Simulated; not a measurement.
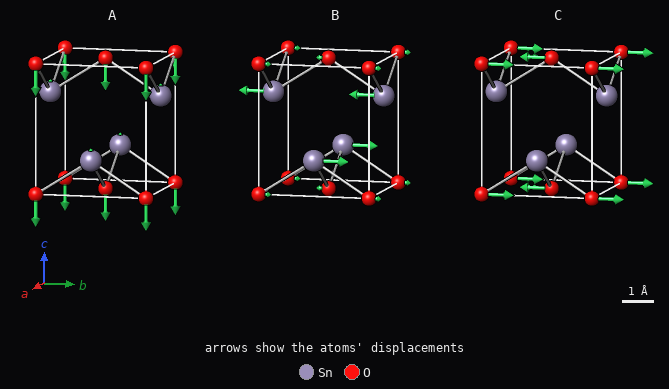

Three optical modes of a crystal of SnO relaxed at 11 GPa at the zone centre, in no order (one member of each degenerate set). The green arrows are the displacements of the atoms (eigenvector over the root of the mass), of arbitrary overall length and sign. Style: ball-and-stick. Shown: the cell of the calculation, slightly off an axis.

Method: DFT PBE+D3(BJ), scalar-relativistic, plane waves, PAW. Set-up: plane-wave cutoff 420 eV; k-point mesh 12 × 12 × 10; occupations fermi dirac; smearing width 0.15 eV; target pressure 11 GPa; no spin polarisation.

The frequencies depend somewhat on the k-mesh and the smearing.

### Rank the modes by frequency, softest first.

B (136 cm⁻¹), A (372 cm⁻¹), C (524 cm⁻¹). B, E_g: All motion is along b; atoms of one kind move against one another, with no net shift of any sublattice; the kinetic energy is shared as Sn 99 %, O 1 %. A, A₂u: The O sublattice moves against the Sn sublattice, along c; the kinetic energy is shared as O 88 %, Sn 12 %. C, E_g: The Sn atoms hardly move; all motion is along b; atoms of one kind move against one another, with no net shift of their sublattice; it stretches short O–Sn bonds (2.19 Å); the kinetic energy is shared as O 99 %, Sn 1 %. The crystal is metallic in this run.

The PBE+D3(BJ) phonon run behind this took 3.7 min of wall time on one thread of Arm Neoverse V1, with a peak memory of 1.6 GiB. Command: `dft run input.yaml --threads 1 --pin off --max-ram 3072MiB --backend cpu --events-out ev --progress --plain --runs-dir out`. The host was shared, and the program was a development build.
